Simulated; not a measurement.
Read the following structure.

```
C
1.0
     2.46652    0.00000    0.00000
    -1.23326    2.13607    0.00000
     0.00000    0.00000   25.72701
C
12
Direct
  0.66667 0.33333 0.25090
  0.00000 0.00000 0.25089
  0.66667 0.33333 0.08244
  0.00000 0.00000 0.08244
  0.33333 0.66667 0.58423
  0.66667 0.33333 0.58423
  0.33333 0.66667 0.41577
  0.66667 0.33333 0.41577
  0.00000 0.00000 0.91756
  0.33333 0.66667 0.91756
  0.00000 0.00000 0.74911
  0.33333 0.66667 0.74910
```

> Give a crystallographic description of this input.

The element is carbon. The symmetry is that of R-3m (No. 166), on a rhombohedral (trigonal R) lattice. The cell holds twelve atoms. The neighbours of C are three C in a trigonal planar arrangement at 1.42 Å. The bonds build C layers parallel to (001).

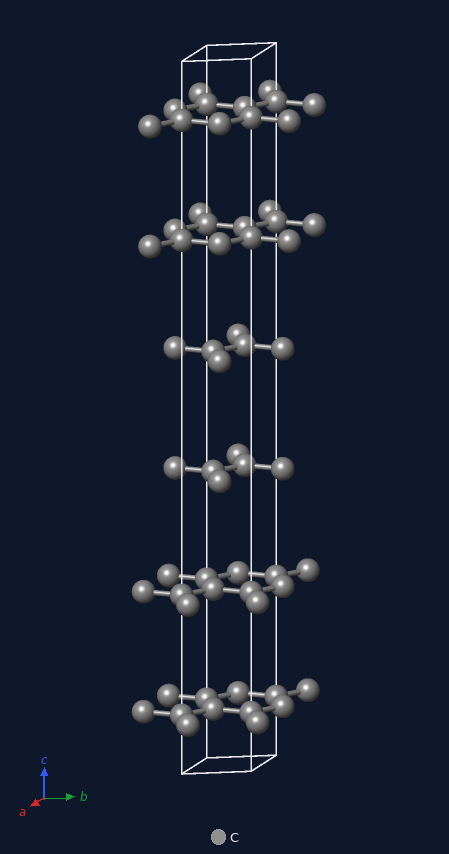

Structure drawing (ball-and-stick), viewed slightly off an axis. The edges of the conventional unit cell are marked. Outside the box, the atoms bonded to those within are drawn.

The structure was taken from a structure listed in the Materials Project. Earlier steps of the study, as a rule a relaxation of our own, may have changed the cell and positions, so they can lie some per cent off the listed ones. It went into a calculation with the program.

A run of the PBE single point behind this (16 atoms in its input) took 21 s on 4 threads of Arm Neoverse V1, with a peak memory of 0.98 GiB. Launch command: `dft run input.yaml --threads 4 --pin off --max-ram 8192MiB --backend cpu --events-out ev --progress --plain --runs-dir out`. The host was shared, so the time is rough. The program was a development build.
